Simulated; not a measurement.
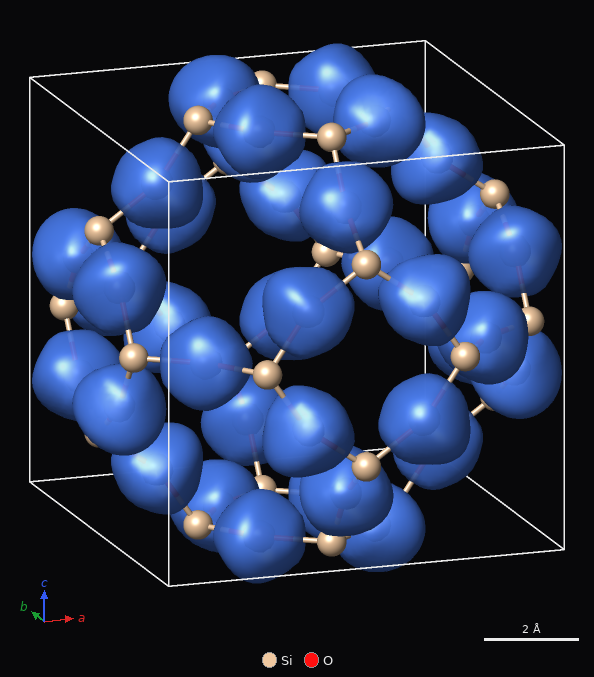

Figure. SiO₂. Isosurface of the electron localisation function at 0.65 (blue), seen slightly off an axis. Only the valence region is drawn (cores and ρ < 0.01 e/Å³ removed). Sticks mark near contacts.

Space group Im-3m; a cell that goes back to a database of computed crystals (as listed there, or changed since), not necessarily the ambient phase; computed pressure about 3 GPa in this cell.

All numbers below come from an electronic-structure code, DFT, PBE, plane-wave PAW, default files, scalar-relativistic, frozen cores.

Core electrons are frozen (PAW), and the valence fields are smoothed inside the atomic spheres.

Question: Identify the bonds, lone pairs and shells in this picture.

Answer: The surface consists of 24 regions on O in which the atom's valence shell and bonds are merged, counted in one cell of 36 atoms. Regions shared between cells count once. Profiles from the grid: Si–O (1.61 Å): the ELF peaks at about 0.85 between the atoms (a shared but strongly polarised pair).

Question: Does the calculation make it a metal, or give it a gap?

Answer: It is gapped, with a Kohn–Sham gap of 5.5 eV on the k-point mesh, an upper bound to the gap of this method.

Cost: the run behind this (18 atoms in its input) took 10 s on one thread of Intel Xeon 6975P-C (Granite Rapids), with a peak memory of 0.61 GiB. Command: `dft run input.yaml --threads 1 --pin off --max-ram 3072MiB --backend cpu --events-out ev --progress --plain --runs-dir out`. The host was shared, so the time is rough. The program was a development build.
